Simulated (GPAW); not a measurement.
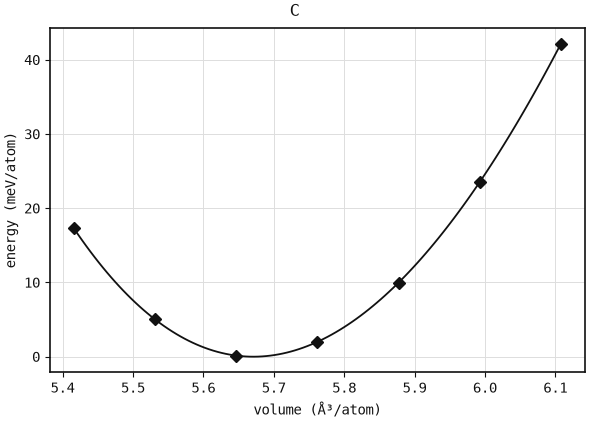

Plotted: energy against volume for C, space group Cmmm (No. 65).

The given structure:
```
CELL_PARAMETERS angstrom
2.11521 -4.35931 0.00000
2.11521 4.35931 0.00000
0.00000 0.00000 2.49960
ATOMIC_POSITIONS crystal
C 0.22637 0.40473 0.50000
C 0.77363 0.59527 0.50000
C 0.59527 0.77363 0.50000
C 0.40473 0.22637 0.50000
C 0.98139 0.64822 0.00000
C 0.01861 0.35178 0.00000
C 0.35178 0.01861 0.00000
C 0.64822 0.98139 0.00000
```

Computed with GPAW 26.7.0: PAW DFT in plane waves, on a grid or in atomic orbitals, no spin polarisation; energies at scaled volumes of the given cell, shape and fractions fixed, counted from the fit's minimum, third-order Birch-Murnaghan fit. Level: LDA.

```csv
setting,value
k mesh,5×5×7
occupations,Fermi–Dirac
smearing width,0.05 eV
potentials,GPAW PAW data sets (gpaw data 1.2.1)
wave cutoff,800 eV
program settings,basis pw
```

How stiff is the solid, and where is its volume at rest?

A third-order Birch–Murnaghan fit gives V0 = 5.67 Å³/atom, B0 = 450 GPa and B′ = 3.6.

Limits of the calculation: the atomic fractions, and in a volume scan the shape, are frozen while scaling, which makes layered, chain and framework solids too stiff.

Timing: the LDA equation of state behind this (8 atoms in its input) took 6.7 min of wall time on one thread of Intel Xeon at 2.7 GHz. The host was shared with other jobs, which can slow a run.
